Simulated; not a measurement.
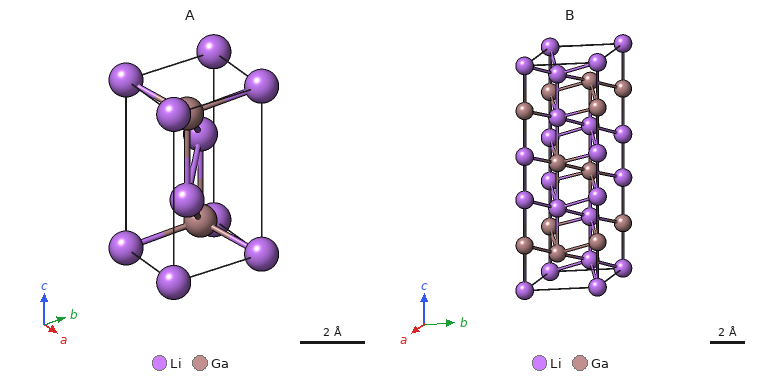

Two structures of Li₃Ga₂, each relaxed to rest (conventional cells in solid outline, small ones repeated, not to one scale). Method: DFT PBE, scalar-relativistic, plane waves, PAW, without spin polarisation.

### What are A and B?

A: 5 atoms a cell on a primitive hexagonal lattice, P-3m1. B: 15 atoms a cell on a rhombohedral (trigonal R) lattice, R-3m.

### Compare their energies: which is lower?

B is lower, by 95 meV/atom at this level of theory (energies at zero smearing). Volumes: A 17.9, B 15.2 Å³/atom.

One or both may be structure types tried for this composition rather than known phases.

Of two timed runs behind this (inputs of 5 atoms), the shorter took 69 s of wall time and the longer 94 s, on one thread of Arm Neoverse V2. The hosts were shared, and the program was a development build.
